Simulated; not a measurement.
# Single-point calculation of WO2

WO2 (P4₂/mnm, 6 atoms in the cell), computed with DFT PBE, scalar-relativistic, plane waves, PAW, PAW set soft_1, no spin polarisation.

The structure derives from an entry of the Crystallography Open Database. Figures and captions count atoms from 1; the log counts them from 0 in places.

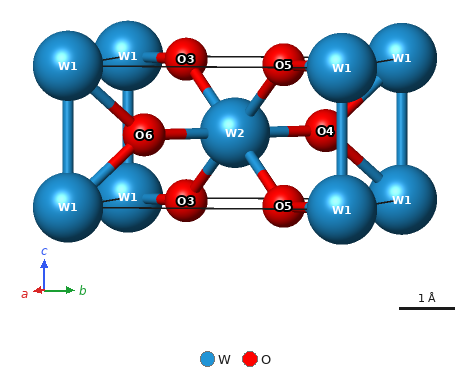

*The structure (ball-and-stick view of the cell of the calculation, seen at an oblique angle; atoms are numbered from 1 in the order of the input).*

**Input**
```yaml
crystal:
  lattice:
    - [5.1107593398, 0.0, 0.0]
    - [0.0, 5.1107593398, 0.0]
    - [0.0, 0.0, 2.5814445425]
  atoms:
    - { symbol: W, position: [0.0, 0.0, 0.0] }
    - { symbol: W, position: [0.5, 0.5, 0.5] }
    - { symbol: O, position: [0.2720157869, 0.2720157869, 0.0] }
    - { symbol: O, position: [0.2279842131, 0.7720157869, 0.5] }
    - { symbol: O, position: [0.7279842131, 0.7279842131, 0.0] }
    - { symbol: O, position: [0.7720157869, 0.2279842131, 0.5] }
basis:
  ecutwfc: 520.0
kpoints:
  mp_grid: { grid: [8, 8, 14] }
hamiltonian:
  xc: pbe
  pseudopotentials: { kind: paw, paw: { folder: soft_1 } }
scf:
  occupations: { method: gaussian, width: 0.15 }
output:
  forces: true
  stress: true
  eigenvalues: true
  write_density: true
  write_potential: true
  elf: true
  volumetric_format: npy
```

Machine: 4 threads of Arm Neoverse N1, 98 GiB of memory available, shared host.

Launched with:
```bash
dft run input.yaml --threads 4 --pin off --max-ram 8192MiB --backend cpu --events-out ev --progress --plain --runs-dir out
```

**What the program printed**
```
Engine: dft, aarch64-unknown-linux-gnu
Pseudopotentials: kind: paw
Pseudopotential: W, paw, valence charge 14, recommended cutoff 420 eV (normal), [file]
Pseudopotential: O, paw, valence charge 6, recommended cutoff 420 eV (normal), [file]
Functional definition: PBE
  parameter kappa = 0.804
  parameter beta = 0.06672455060314922
  exchange = pbe_x(kappa = kappa, mu = beta*pi^2/3)
  correlation = pbe_c(beta = beta)
Crystal: 6 atoms, lattice volume = 67.427 Å³
Basis set: ecut = 520 eV, 1861 PW (Γ), exchange–correlation on 80×80×40 points (8 copies of the dense FFT grid, shifted against one another)
Bands: 32, of which v1, the nominal top of the filled ones, is band 26 counted from 1 (25 counted from 0)
Symmetry: 16 space group operations
Space group: P42/mnm (ITA 136), of the structure as read, at distance tolerance 4.1e-5 Å
k-points: 120 of 896
Non-local potential: W, projectors of the file, l = 0: 3, l = 1: 2, l = 2: 2, l = 3: 1
Non-local potential: O, projectors of the file, l = 0: 2, l = 1: 2, l = 2: 1
PAW form: soft (Blöchl's): semilocal exchange-correlation on the pseudo side does not see the compensation charge
PAW one-centre angular grid: W, 590 points (default); XC on 64 Gauss nodes
PAW one-centre angular grid: O, 110 points (default); XC on 64 Gauss nodes
Initial density: superposition of atomic densities (chi_scale 0.1, normalization cell, long waves kept (reshape's long-wave potential 0.00 eV rms))
Initial wavefunctions: pseudopotential atomic-orbital guess
Functional: x = pbe(κ = 0.804, μ = 0.2195149727645171), c = pbe(β = 0.06672455060314922)
SCF iter   1: F=—  HF=-23043.301018 eV  |F-HF|=—  |Δ(HF+E_count)|=         —  Δρ=8.78e-2  dr2=4.51e0  ethr=3.10e-3  ⟨swp⟩=5.2  Hψ=16135  notcnv=0
preconditioner: auto → Kerker (q_TF=auto, 2.613 Å⁻¹)  [metal: Δε(μ)=0.012 eV  Ē_g=11.360 eV  σ=0.150 eV  W_gap=0.04  n_scr=14 (ndim 8)  ℏωp=27.1 eV  f_vac=0.003  D(μ)=1.05/eV (n_scr^D=4)]
SCF iter   2: F=—  HF=-23042.615012 eV  |F-HF|=—  |Δ(HF+E_count)|=   6.86e-1  Δρ=4.08e-2  dr2=9.69e-1  ethr=3.10e-3  ⟨swp⟩=2.5  Hψ=6909  notcnv=0  defer=171
SCF iter   3: F=—  HF=-23042.469474 eV  |F-HF|=—  |Δ(HF+E_count)|=   1.46e-1  Δρ=1.06e-2  dr2=7.85e-2  ethr=1.86e-3  ⟨swp⟩=2.0  Hψ=5870  notcnv=0  defer=171
SCF iter   4: F=—  HF=-23042.473574 eV  |F-HF|=—  |Δ(HF+E_count)|=   4.10e-3  Δρ=2.81e-3  dr2=1.21e-2  ethr=1.51e-4  ⟨swp⟩=2.0  Hψ=6607  notcnv=0  defer=170
SCF iter   5: F=—  HF=-23042.477192 eV  |F-HF|=—  |Δ(HF+E_count)|=   3.62e-3  Δρ=7.70e-4  dr2=4.50e-4  ethr=2.32e-5  ⟨swp⟩=2.1  Hψ=5565  notcnv=0  defer=170
SCF iter   6: F=—  HF=-23042.477656 eV  |F-HF|=—  |Δ(HF+E_count)|=   4.64e-4  Δρ=1.61e-4  dr2=1.43e-5  ethr=8.66e-7  ⟨swp⟩=2.0  Hψ=5772  notcnv=0  defer=170
SCF iter   7: F=—  HF=-23042.477726 eV  |F-HF|=—  |Δ(HF+E_count)|=   6.94e-5  Δρ=3.60e-5  dr2=8.06e-7  ethr=2.75e-8  ⟨swp⟩=2.0  Hψ=5812  notcnv=0  defer=170
SCF iter   8: F=-23042.477727 eV  HF=-23042.477727 eV  |F-HF|=5.46e-9  |Δ(HF+E_count)|=   1.14e-6  Δρ=6.39e-6  dr2=2.38e-8  ethr=1.92e-10  ⟨swp⟩=14.4  Hψ=29085  notcnv=0
SCF 1 converged in 8 iterations: F = -23042.477727 eV  dr2 = 2.38e-8
  greatest PAW one-centre occupation: 0.999 electrons in one spin orbital (limit 2), on the W atom at site 1 (counted from 0), in its partial waves of l = 0
SCF converged after 8 iterations
Free energy (F): -23042.477727 eV
Harris-Foulkes:  -23042.477727 eV  (|F-HF|=5.46e-9)
Internal energy: -23042.464360 eV  (E = F + TS)
E sigma→0 (E₀):  -23042.471043 eV
Entropy (-TS):   -0.013367 eV (-2.228 meV/atom)
Fermi energy:    13.636918 eV
--- Per-component energies (eV) ---
  E_band       = -363.283285
  E_kinetic    = 1511.940914
  E_local      = -3057.315092  (includes V_loc(G=0)·N_el)
  E_nonlocal   = 160.090895
  E_hartree    = 1170.767413
  E_xc         = -817.834602
  E_vxc        = -823.074751  (∫ρ·V_xc dr)
  E_paw        = -17805.764538  (= ΣΔE_a)
  E_vpaw       = -496.460831  (= ΣTr[D̂ρ^β])
  E_aug_tail   = 0.000919  (compensation charges beyond the density's cutoff)
  E_ewald      = -4204.350269
  E_smearing   = -0.013367  (= −TS)
  E_closure    = 0.000000  (closes the sum)
  Σ components = -23042.477727   (vs F -23042.477727, Δ=0.00e0)
--- Forces (eV/Å), atoms counted from 1 ---
  atom   1  W      0.00000000    -0.00000000     0.00000000
  atom   2  W      0.00000000    -0.00000000     0.00000000
  atom   3  O      0.81040894     0.81040894     0.00000000
  atom   4  O     -0.81040894     0.81040894     0.00000000
  atom   5  O     -0.81040894    -0.81040894     0.00000000
  atom   6  O      0.81040894    -0.81040894     0.00000000
  max |Σ_I F_I| component: 4.44e-16 eV/Å
--- Stress (GPa, compression-positive) ---
      -10.434863       0.000000       0.000000
        0.000000     -10.434863       0.000000
        0.000000       0.000000      17.132185
  P = ⅓ Tr σ = -1.2458 GPa (-12.458 kbar)
--- Band table (eV; the first three rows and the last of 120) ---
  k-point 0: bands = ["-61.7488", "-61.7469", "-26.1539", "-26.1539", "-26.0423", "-26.0423", "-25.1179", "-25.1045", "-7.1998", "-6.2638", "-5.4291", "-5.4291", "4.3018", "4.8268", "5.7237", "8.1834", "8.1834", "9.2911", "9.2911", "9.9018", "10.1046", "10.1889", "10.1889", "10.7069", "11.1499", "11.2638", "13.0527", "15.6810", "15.6810", "17.1305", "17.2679", "17.8599"]
  k-point 1: bands = ["-61.7428", "-61.7409", "-26.1435", "-26.1435", "-26.0325", "-26.0325", "-25.2004", "-25.1878", "-7.1303", "-6.2150", "-5.4312", "-5.4312", "4.4582", "4.9436", "5.8025", "7.9345", "7.9345", "9.3706", "9.3706", "9.7501", "10.1485", "10.1485", "10.2374", "10.8126", "11.0595", "11.1518", "13.0647", "15.4334", "15.4334", "17.2238", "17.2631", "18.1350"]
  k-point 2: bands = ["-61.7260", "-61.7242", "-26.1145", "-26.1145", "-26.0045", "-26.0045", "-25.4272", "-25.4163", "-6.9332", "-6.0792", "-5.4386", "-5.4386", "4.8773", "5.2478", "6.0360", "7.4204", "7.4204", "9.1613", "9.4601", "9.4601", "9.9444", "9.9497", "9.9497", "11.1308", "11.3061", "11.3935", "13.1183", "14.9343", "14.9343", "17.0876", "17.5688", "18.6699"]
  k-point 119: bands = ["-61.6260", "-61.6260", "-26.6405", "-26.6405", "-25.9518", "-25.9518", "-25.8266", "-25.8266", "-5.5762", "-5.5762", "-5.4194", "-5.4194", "6.0667", "6.0667", "6.1448", "6.1448", "6.7774", "6.7774", "7.0335", "7.0335", "9.5483", "9.5483", "10.3583", "10.3583", "13.1856", "13.1856", "14.6415", "14.6415", "17.9909", "17.9909", "18.4912", "18.4912"]
```

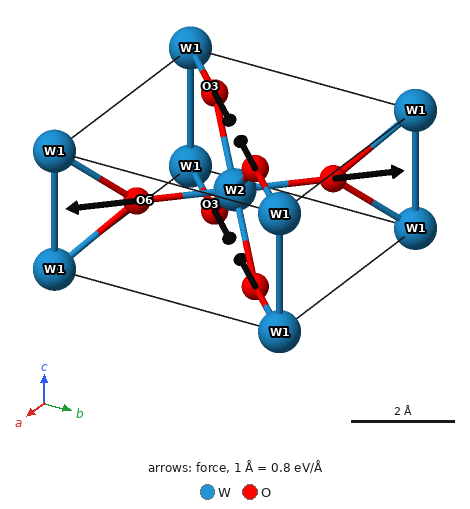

*Forces on the atoms as black arrows (ball-and-stick view of the cell of the calculation, seen at an oblique angle; atoms are numbered from 1 in the order of the input).*

The largest act on all 4 O atoms (1.15 eV/Å). The geometry is not a stationary point of this energy.

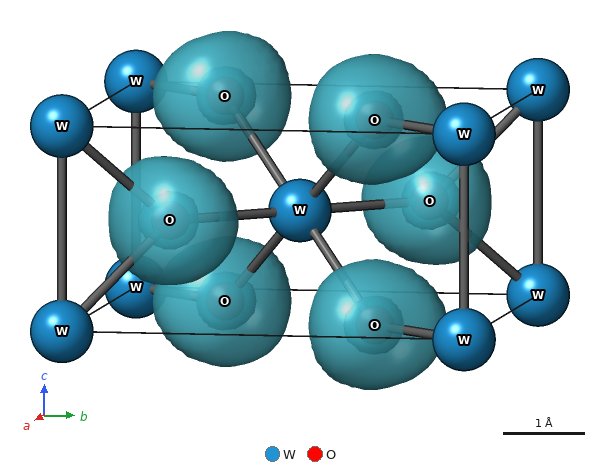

*Isosurface of the electron localisation function at 0.7 (cyan), seen slightly off an axis. Core shells and regions of very low density are left out. Sticks mark near contacts. The outline is the cell set on symmetry axes.*

Along the contacts the grid gives the following. W–O (1.97 Å): the ELF peaks at about 0.80 in the valence shell of O, 0.6 Å from its nucleus, and drops to about 0.20 between the two atoms (no shared pair; the contact is polar). W–W (2.58 Å): the ELF is about 0.40 at the midpoint; no localised pair between them. The fields are those of the smooth PAW valence density.

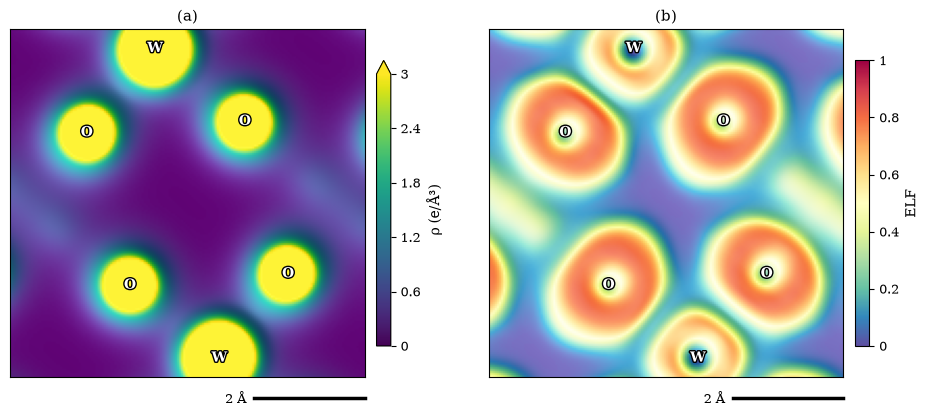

*(a) valence pseudo-density; (b) ELF on the (111) plane of the conventional cell.*

The section cuts through W and O sites. W–O (1.97 Å): ρ at the midpoint is about 0.89 e/Å³; the ELF peaks at about 0.80 in the valence shell of O, 0.6 Å from its nucleus, and drops to about 0.20 between the two atoms; no shared pair; the contact is polar. W–O (2.09 Å): the density is about 0.68 e/Å³ at the midpoint; the ELF is about 0.15 at the midpoint; a polar contact without a shared pair, in a metal. Away from the nuclei the density in this plane falls to 0.02 e/Å³ at its lowest. The strong features right at W lie inside the PAW spheres (semicore, d or f shells) and say nothing about bonding.

**Results in brief**

- outcome: converged
- space group (tolerance 0.01 Å): P4₂/mnm (136)
- electrons treated: 52
- free energy: −23042.4777 eV
- Fermi energy: 13.637 eV
- gap on the k-point mesh: none (metallic)
- pressure: −1.25 GPa
- largest force (length of the vector): 1.146 eV/Å
- wall time: 12 s (CPU time 47 s)
- peak memory: 0.55 GiB

**Notes**

Spin–orbit coupling is left out, which matters for W.
